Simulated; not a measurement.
## AgPt3: 5 runs along one coordinate

System: AgPt3 (4 atoms in the cell).
Method: Kohn-Sham DFT of a periodic cell, PBE, built-in PAW, no spin polarisation.

The 5 runs differ only in the geometry, by an even scaling of the cell at fixed fractional positions. The structure derives from an entry of the Crystallography Open Database.

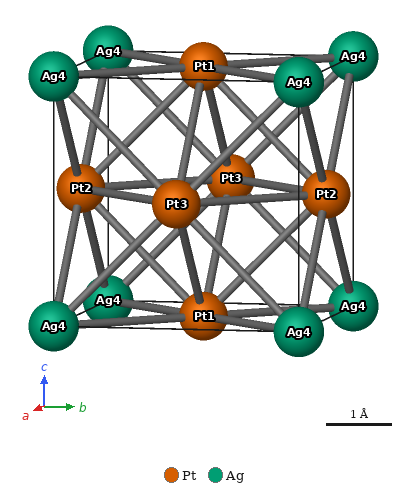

Figure 1. The structure of run 3 (ball-and-stick view of the cell of the calculation, seen slightly off an axis; atoms are numbered from 1 in the order of the input).

**Input of run 3**
```yaml
crystal:
  lattice:
    - [3.9, 0.0, 0.0]
    - [0.0, 3.9, 0.0]
    - [0.0, 0.0, 3.9]
  atoms:
    - { symbol: Pt, position: [0.5, 0.5, 0.0] }
    - { symbol: Pt, position: [0.5, 0.0, 0.5] }
    - { symbol: Pt, position: [0.0, 0.5, 0.5] }
    - { symbol: Ag, position: [0.0, 0.0, 0.0] }
hamiltonian:
  xc: pbe
  pseudopotentials: { kind: paw }
kpoints:
  mp_grid: { grid: [7, 7, 7] }
scf:
  occupations: { method: fermi_dirac, width: 0.05 }
output:
  forces: true
  stress: true
  eigenvalues: true
```

Command:
```bash
dft run input.yaml --threads 2 --pin off --max-ram 5120MiB --backend cpu --events-out ev --progress --plain --runs-dir out
```

Lattice vectors (Å) and fractional positions of run 3:
```
   3.900000    0.000000    0.000000
   0.000000    3.900000    0.000000
   0.000000    0.000000    3.900000
Pt  0.500000  0.500000  0.000000
Pt  0.500000  0.000000  0.500000
Pt  0.000000  0.500000  0.500000
Ag  0.000000  0.000000  0.000000
```

Run 2 differs from it as follows:
```diff
-    - [3.9, 0.0, 0.0]
-    - [0.0, 3.9, 0.0]
-    - [0.0, 0.0, 3.9]
+    - [3.8738247147, 0.0, 0.0]
+    - [0.0, 3.8738247147, 0.0]
+    - [0.0, 0.0, 3.8738247147]
```

**Results, with one run withheld**

```csv
run,volume per atom (Å³),"free energy per atom, from the lowest run given (meV)",pressure (GPa)
1,13.940,220.13,40.50
2,14.533,?,?
3,14.830,59.26,18.73
4,15.126,29.97,13.04
5,15.720,0.00,3.53
```

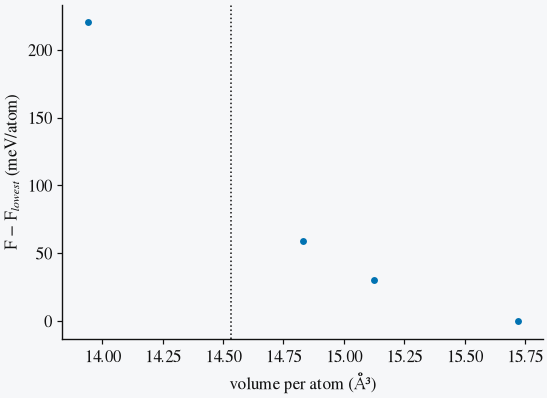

Figure 2. Free energy per atom of the runs given; the dotted line marks run 2.

Estimate the energy of run 2 from the others.

A quadratic polynomial in V^(−2/3) (the Birch–Murnaghan form), fitted to the 4 runs given, misses them by at most 0.17 meV per atom. With x = V^(−2/3) − 0.16529 Å⁻², it reads F = 53.547 + 15100 x + 1.0252e+06 x² (meV per atom). At run 2 it gives 100.30 meV per atom, and the run itself gives 99.75. The slope of the fit gives a pressure −dF/dV of 25.28 GPa there, and the run prints 25.14 GPa. The two needn't agree exactly: the fit is approximate, and the printed stress carries an error of its own. The fit has no minimum inside this range.

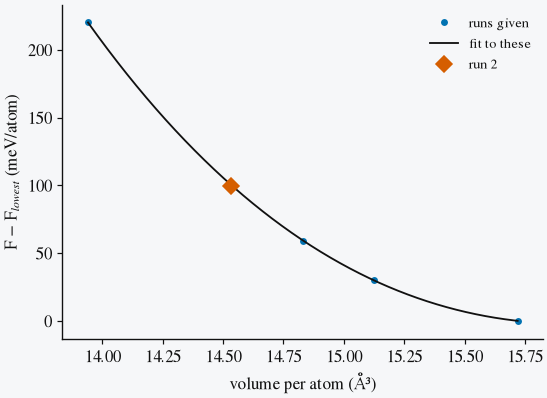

Figure 3. The fit and the withheld run.

**Output, shortened to warnings, some set-up lines, iterations and results (run 2)**
```
Basis set: ecut = 420 eV, 1141 PW (Γ), exchange–correlation on 54×54×54 points (8 copies of the dense FFT grid, shifted against one another)
Symmetry: 48 space group operations
k-points: 20 of 343
Initial density: superposition of atomic densities (neutral atoms: chi_scale 0, normalization atom), corrected by the library's trained network
[...]
SCF iter   1: F=—  HF=-45159.114953 eV  |F-HF|=—  |Δ(HF+E_count)|=         —  Δρ=5.22e-3  dr2=1.05e-2  ethr=1.77e-3  ⟨swp⟩=6.0  Hψ=2975  notcnv=0  defer=2
SCF iter   2: F=—  HF=-45159.117665 eV  |F-HF|=—  |Δ(HF+E_count)|=   2.71e-3  Δρ=2.75e-3  dr2=3.38e-3  ethr=1.44e-5  ⟨swp⟩=2.1  Hψ=1336  notcnv=0  defer=6
SCF iter   3: F=—  HF=-45159.117420 eV  |F-HF|=—  |Δ(HF+E_count)|=   2.45e-4  Δρ=3.79e-4  dr2=1.37e-4  ethr=4.63e-6  ⟨swp⟩=2.4  Hψ=1186  notcnv=0  defer=6
SCF iter   4: F=—  HF=-45159.117381 eV  |F-HF|=—  |Δ(HF+E_count)|=   3.91e-5  Δρ=1.11e-4  dr2=1.14e-5  ethr=1.88e-7  ⟨swp⟩=2.4  Hψ=1340  notcnv=0  defer=6
SCF iter   5: F=—  HF=-45159.117407 eV  |F-HF|=—  |Δ(HF+E_count)|=   2.57e-5  Δρ=2.95e-5  dr2=5.02e-7  ethr=1.56e-8  ⟨swp⟩=2.1  Hψ=1177  notcnv=0  defer=6
SCF iter   6: F=-45159.117407 eV  HF=-45159.117407 eV  |F-HF|=1.87e-8  |Δ(HF+E_count)|=   7.84e-8  Δρ=7.55e-6  dr2=3.79e-8  ethr=1.37e-10  ⟨swp⟩=7.5  Hψ=3409  notcnv=0
SCF 1 converged in 6 iterations: F = -45159.117407 eV  dr2 = 3.79e-8
SCF converged after 6 iterations
Free energy (F): -45159.117407 eV
Harris-Foulkes:  -45159.117407 eV  (|F-HF|=1.87e-8)
Internal energy: -45159.096489 eV  (E = F + TS)
E sigma→0 (E₀):  -45159.106948 eV
Entropy (-TS):   -0.020918 eV (-5.230 meV/atom)
Fermi energy:    23.573435 eV
--- Per-component energies (eV) ---
  E_band       = -494.535239
  E_kinetic    = 2451.342349
  E_local      = -6192.083537  (includes V_loc(G=0)·N_el)
  E_nonlocal   = 680.014452
  E_hartree    = 2496.459593
  E_xc         = -974.851219
  E_vxc        = -1149.788565  (∫ρ·V_xc dr)
  E_paw        = -32264.274989  (= ΣΔE_a)
  E_vpaw       = -1276.945772  (= ΣTr[D̂ρ^β])
  E_aug_tail   = 0.000845  (compensation charges beyond the density's cutoff)
  E_ewald      = -11355.703982
  E_smearing   = -0.020918  (= −TS)
  E_closure    = -0.000000  (closes the sum)
  Σ components = -45159.117407   (vs F -45159.117407, Δ=0.00e0)
--- Forces (eV/Å), atoms counted from 1 ---
  atom   1  Pt     0.00000000    -0.00000000    -0.00000000
  atom   2  Pt    -0.00000000    -0.00000000    -0.00000000
  atom   3  Pt     0.00000000     0.00000000    -0.00000000
  atom   4  Ag     0.00000000     0.00000000     0.00000000
  max |Σ_I F_I| component: 7.84e-29 eV/Å
--- Stress (GPa, compression-positive) ---
       25.135914      -0.000000       0.000000
        0.000000      25.135914       0.000000
        0.000000       0.000000      25.135914
  P = ⅓ Tr σ = 25.1359 GPa (251.359 kbar)
```

Notes: Spin–orbit coupling is left out, which matters for Pt.

Time and hardware: 5 timed runs behind this (PBE single point; inputs of 4 atoms) needed 1.1 to 1.2 s of wall time each (median 1.1 s), on 2 threads of Arm Neoverse V2. The hosts were shared, so the times are rough. The program was a development build.
